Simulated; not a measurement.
A series of calculations on Cu3Pt

**1. Vibrations**

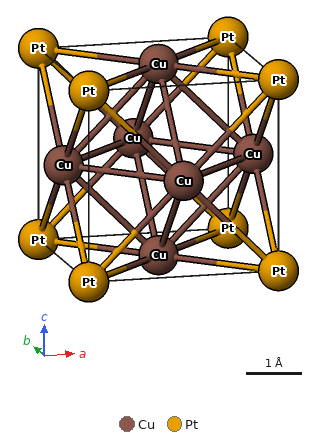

Phonons of solid Cu3Pt at 0.98 times its rest volume, space group Pm-3m (No. 221), at the zone centre. The picture is a ball-and-stick view of the cell of the calculation, seen slightly off an axis.

Computed with DFT LDA, scalar-relativistic, plane waves, PAW. (plane-wave cutoff 420 eV; k-point mesh 12 × 12 × 12; occupations fermi dirac; smearing width 0.15 eV; no spin polarisation)

The frequencies depend somewhat on the k-mesh and the smearing.

**List the optical modes.**

The calculation's cell holds 4 atoms, so there are 9 optical modes, in 3 levels. The optical modes span 2T₁u + T₂u. No level is unstable.

```csv
level,symmetry,frequency (cm⁻¹),activity
1,T₁u,150,infrared-active
2,T₂u,201,silent
3,T₁u,261,infrared-active
```

The crystal is a metal, so free carriers screen the infrared response.

The displacement patterns (one member of each degenerate set):

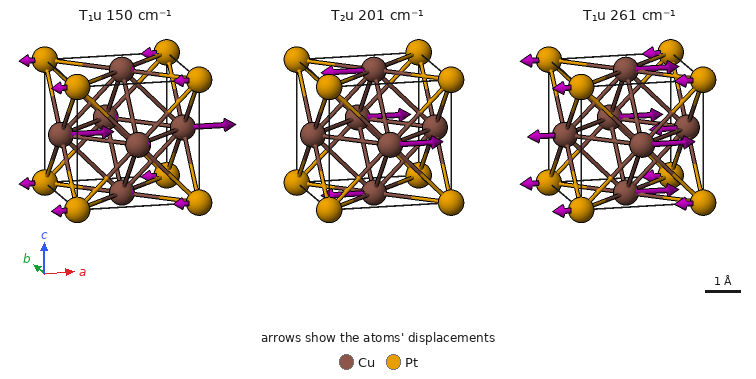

**2. One mode**

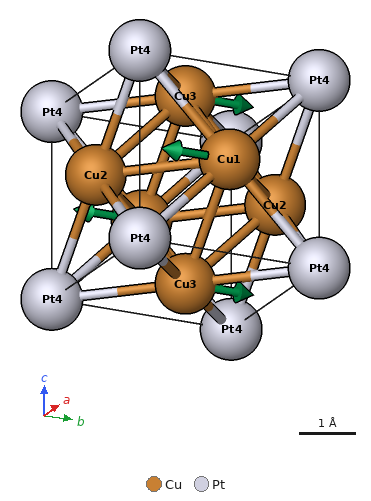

One vibrational mode of a crystal of Cu₃Pt at the zone centre. The green arrows are the displacements of the atoms (eigenvector over the root of the mass), of arbitrary overall length and sign. A ball-and-stick model of the cell of the calculation, seen from a free direction.

Theory: DFT LDA, scalar-relativistic, plane waves, PAW. (plane-wave cutoff 420 eV; k-point mesh 12 × 12 × 12; occupations fermi dirac; smearing width 0.15 eV; no spin polarisation)

The frequencies depend somewhat on the k-mesh and the smearing.

### Give the symmetry, activity and frequency of this mode.

This is the T₂u mode (triply degenerate; one member of the set is drawn) at 23.8 meV, optical level 2 of 3, counted from below, silent by symmetry (neither infrared- nor Raman-active). The Pt atoms stay at rest; all motion is along b; atoms of one kind move against one another, with no net shift of their sublattice.

**3. Softest mode**

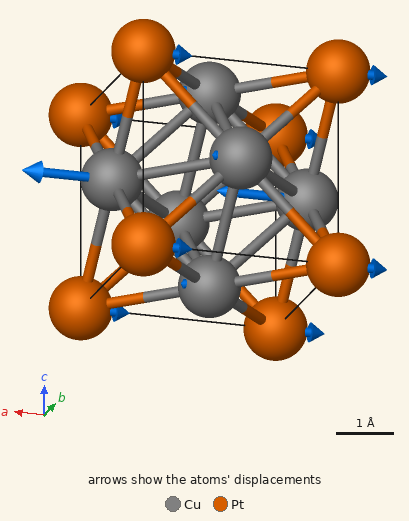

The lowest optical mode of crystalline Cu3Pt at 1.02 times its rest volume, space group Pm-3m (No. 221), at the zone centre. The blue arrows give the relative displacements of the atoms. Style: ball-and-stick. Shown: the cell of the calculation, from a free direction.

Computed with an electronic-structure code, DFT LDA, scalar-relativistic, plane waves, PAW. (plane-wave cutoff 420 eV; k-point mesh 12 × 12 × 12; occupations fermi dirac; smearing width 0.15 eV; no spin polarisation)

The frequencies depend somewhat on the k-mesh and the smearing.

**Is this crystal at a minimum with respect to the drawn distortion?**

Yes: this softest mode has a real frequency, and so have all others here. That speaks for this wave vector alone: the rest of the zone wasn't checked in this run. This is the T₁u mode (triply degenerate; one member of the set is drawn) at 139 cm⁻¹, the lowest optical level, infrared-active by symmetry. All motion is along a; the kinetic energy is shared as Cu 70 %, Pt 30 %. The crystal is a metal, so free carriers screen the infrared response.

Cost: 3 timed runs behind this (LDA phonon) needed 6.3 to 7.7 min of wall time each, on one thread of Arm Neoverse V2 or Intel Xeon Platinum 8259CL (Skylake/Cascade Lake). Launch command: `dft run input.yaml --threads 1 --pin off --max-ram 3072MiB --backend cpu --events-out ev --progress --plain --runs-dir out`. The hosts were shared, and the program was a development build.
